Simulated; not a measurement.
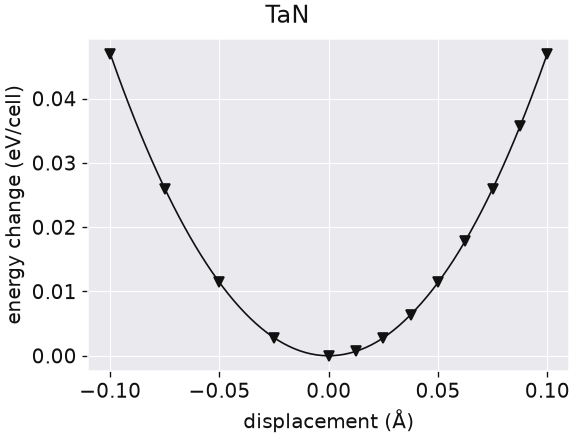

The plot gives the computed energy change against displacement for TaN, space group Fm-3m (No. 225).

Structure:
```yaml
crystal:
  lattice:
    - [0.00000, 2.17900, 2.17900]
    - [2.17900, 0.00000, 2.17900]
    - [2.17900, 2.17900, 0.00000]
  atoms:
    - { symbol: Ta, position: [0.50000, 0.50000, 0.50000] }
    - { symbol: N, position: [0.00000, 0.00000, 0.00000] }
```

Computed with an electronic-structure code: all atoms of one element of a crystal moved along a line, all else fixed, by plane-wave density functional theory with PAW datasets, free energies less that of the undisturbed cell, pressure positive in compression; scalar-relativistic. Level: PBE, no spin polarisation.

```
       setting                              value
   wave cutoff                             420 eV
        k mesh                           18×18×18
   occupations                           Gaussian
smearing width                            0.15 eV
       k shift             (0, 0, 0) (mesh steps)
         start                           as given
 moved element                                 Ta
     direction  (0, 0, 1) (Cartesian unit vector)
```

The points at displacement −0.075, −0.025, 0.05 and 0.1 follow from computed ones by symmetry.

From this curve and the settings, what does the calculation give for the force along the direction (sum over moved atoms) and pressure at the same points?

The force along the direction (sum over moved atoms) falls from 0.98 eV/Å at displacement −0.1000 Å to −0.98 eV/Å at 0.1000 Å, and changes sign near 0.000 Å. The pressure goes from 16.384 GPa at displacement −0.1000 Å to 16.384 GPa at 0.1000 Å, not monotonically, with a low of 14.562 GPa at 0.0000 Å.

| displacement (Å) | force along the direction (sum over moved atoms) (eV/Å) | pressure (GPa) |
| --- | --- | --- |
| −0.1000 | 0.98 | 16.384 |
| −0.0750 | 0.71 | 15.584 |
| −0.0500 | 0.46 | 15.016 |
| −0.0250 | 0.23 | 14.676 |
| 0.0000 | 0.00 | 14.562 |
| 0.0125 | −0.11 | 14.591 |
| 0.0250 | −0.23 | 14.676 |
| 0.0375 | −0.34 | 14.817 |
| 0.0500 | −0.46 | 15.016 |
| 0.0625 | −0.58 | 15.271 |
| 0.0750 | −0.71 | 15.584 |
| 0.0875 | −0.84 | 15.954 |
| 0.1000 | −0.98 | 16.384 |

Limits of the calculation: reference crystal is not relaxed.

Time and hardware: 9 of the runs behind this (PBE single point; inputs of 2 atoms) took 4.3 to 20 s of wall time each (median 15 s), on one thread of Intel Xeon Platinum 8488C (Sapphire Rapids). Launch command: `dft run input.yaml --threads 1 --pin off --max-ram 2560MiB --backend cpu --events-out ev --progress --plain --runs-dir out`. The hosts were shared with other jobs. The program was a development build.
